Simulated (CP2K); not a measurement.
## A series of single points on TiAl

System: TiAl (2 atoms in the cell).
Method: Kohn-Sham DFT of a periodic cell, r2SCAN, GTH-SCAN with UZH-TZVP basis, no spin polarisation (CP2K 2026.2).

The 6 runs differ only in the geometry, by an even scaling of the cell at fixed fractional positions. The structure derives from a Materials Project entry.

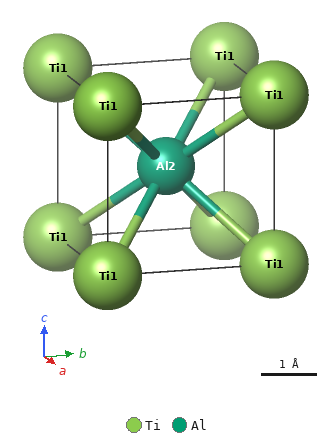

Figure 1. The structure of run 4 (ball-and-stick view of the cell of the calculation, seen slightly off an axis; atoms are numbered from 1 in the order of the input). An atom can appear more than once, as a periodic image.

**Input of run 4**
```
&GLOBAL
  PROJECT tial_eos
  RUN_TYPE ENERGY_FORCE
  PRINT_LEVEL LOW
&END GLOBAL
&FORCE_EVAL
  METHOD QS
  STRESS_TENSOR ANALYTICAL
  &DFT
    BASIS_SET_FILE_NAME BASIS_MOLOPT_UZH
    POTENTIAL_FILE_NAME POTENTIAL_UZH
    WFN_RESTART_FILE_NAME previous-RESTART.kp
    &MGRID
      CUTOFF 675
      REL_CUTOFF 60
      NGRIDS 4
    &END MGRID
    &QS
      METHOD GPW
      EPS_DEFAULT 1.0E-9
    &END QS
    &KPOINTS
      SCHEME MONKHORST-PACK 8 8 8
      GAMMA_CENTERED T
      SYMMETRY T
      SYMMETRY_BACKEND SPGLIB
    &END KPOINTS
    &SCF
      SCF_GUESS RESTART
      EPS_SCF 1.0E-6
      MAX_SCF 100
      ADDED_MOS 13
      CHOLESKY OFF
      EPS_EIGVAL 1.0E-7
      &DIAGONALIZATION ON
        ALGORITHM STANDARD
      &END DIAGONALIZATION
      &MIXING ON
        METHOD BROYDEN_MIXING
        ALPHA 0.4
        BETA 1.5
        NBUFFER 8
      &END MIXING
      &SMEAR ON
        METHOD FERMI_DIRAC
        ELECTRONIC_TEMPERATURE [K] 580.226
      &END SMEAR
    &END SCF
    &XC
      &XC_FUNCTIONAL
        &MGGA_X_R2SCAN
        &END MGGA_X_R2SCAN
        &MGGA_C_R2SCAN
        &END MGGA_C_R2SCAN
      &END XC_FUNCTIONAL
    &END XC
    &PRINT
      &KPOINTS ON
      &END KPOINTS
      &MULLIKEN ON
      &END MULLIKEN
      &MO ON
        ENERGIES T
        OCCUPATION_NUMBERS T
        &EACH
          QS_SCF 0
        &END EACH
        ADD_LAST NUMERIC
      &END MO
    &END PRINT
  &END DFT
  &SUBSYS
    &CELL
      A 3.2001180175 0.0000000000 0.0000000000
      B 0.0000000000 3.2001180175 0.0000000000
      C 0.0000000000 0.0000000000 3.2001180175
      PERIODIC XYZ
    &END CELL
    &COORD
      SCALED
      Ti  0.0000000000 0.0000000000 0.0000000000
      Al  0.5000000000 0.5000000000 0.5000000000
    &END COORD
    &KIND Ti
      BASIS_SET TZVP-MOLOPT-SCAN-GTH-q12
      POTENTIAL GTH-SCAN-q12
    &END KIND
    &KIND Al
      BASIS_SET TZVP-MOLOPT-SCAN-GTH-q3
      POTENTIAL GTH-SCAN-q3
    &END KIND
    &PRINT
      &ATOMIC_COORDINATES ON
      &END ATOMIC_COORDINATES
      &CELL ON
      &END CELL
    &END PRINT
  &END SUBSYS
  &PRINT
    &FORCES ON
    &END FORCES
    &STRESS_TENSOR ON
    &END STRESS_TENSOR
  &END PRINT
&END FORCE_EVAL
```

Command:
```bash
OMP_NUM_THREADS=1 cp2k.psmp -i tial_eos.inp -o tial_eos.out
```

Run 5 differs from it as follows:
```diff
-      A 3.2001180175 0.0000000000 0.0000000000
-      B 0.0000000000 3.2001180175 0.0000000000
-      C 0.0000000000 0.0000000000 3.2001180175
+      A 3.2208985869 0.0000000000 0.0000000000
+      B 0.0000000000 3.2208985869 0.0000000000
+      C 0.0000000000 0.0000000000 3.2208985869
```

**Results, with one run withheld**

| run | volume per atom (Å³) | free energy per atom, from the lowest run given (meV) | pressure (GPa) |
| --- | --- | --- | --- |
| 1 | 15.101 | 17.77 | 7.31 |
| 2 | 15.422 | 6.09 | 4.39 |
| 3 | 15.743 | 0.00 | 1.73 |
| 4 | 16.386 | 2.58 | −2.88 |
| 5 | 16.707 | ? | ? |
| 6 | 17.028 | 22.01 | −6.69 |

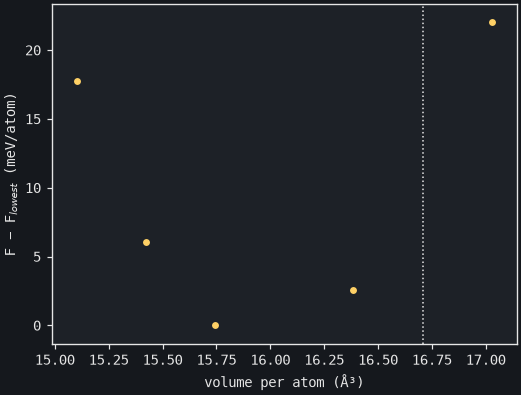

Figure 2. Free energy per atom of the runs given; the dotted line marks run 5.

Fit the runs given and predict run 5.

A cubic polynomial in V^(−2/3) (the Birch–Murnaghan form), fitted to the 5 runs given, misses them by under 0.01 meV per atom. With x = V^(−2/3) − 0.15807 Å⁻², it reads F = −1.1449 + 412.35 x + 5.3024e+05 x² − 5.0233e+05 x³ (meV per atom). At run 5 it gives 10.38 meV per atom, and the run itself gives 10.39. The slope of the fit gives a pressure −dF/dV of −4.88 GPa there, and the run prints −4.88 GPa. The fit has its minimum at 15.971 Å³ per atom, where V d²F/dV² gives 118 GPa: the bulk modulus at this level, since symmetry fixes the shape and the positions.

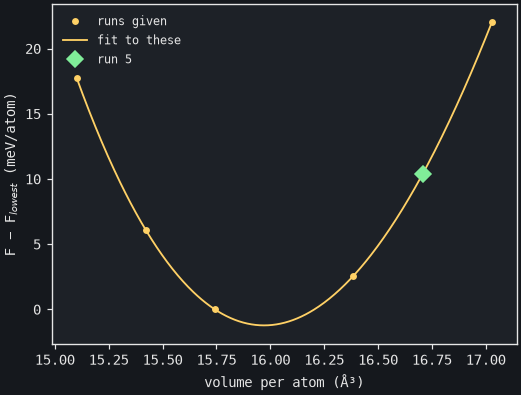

Figure 3. The fit and the withheld run.

**Some lines of the output (run 5)**
```
[...]
 CELL| Volume [angstrom^3]:                                            33.414207
 CELL_REF| Volume [angstrom^3]:                                        33.414207
                        Smear method:                                FERMI_DIRAC
  Step     Update method      Time    Convergence         Total energy    Change
  Fermi energy:                                                 0.33863510600451
  Total energy:                                               -60.03294626325928
  Total energy (extrapolated to T->0):                        -60.03258250188546
 MO| E(Fermi):            0.338635 a.u.          9.214730 eV
```

Time and hardware: 6 timed runs behind this (r2SCAN single point; inputs of 2 atoms) took 64 to 94 s of wall time each (median 71 s), on one thread of AMD EPYC 9R45 (Zen 5). The hosts were shared, so the times are rough.
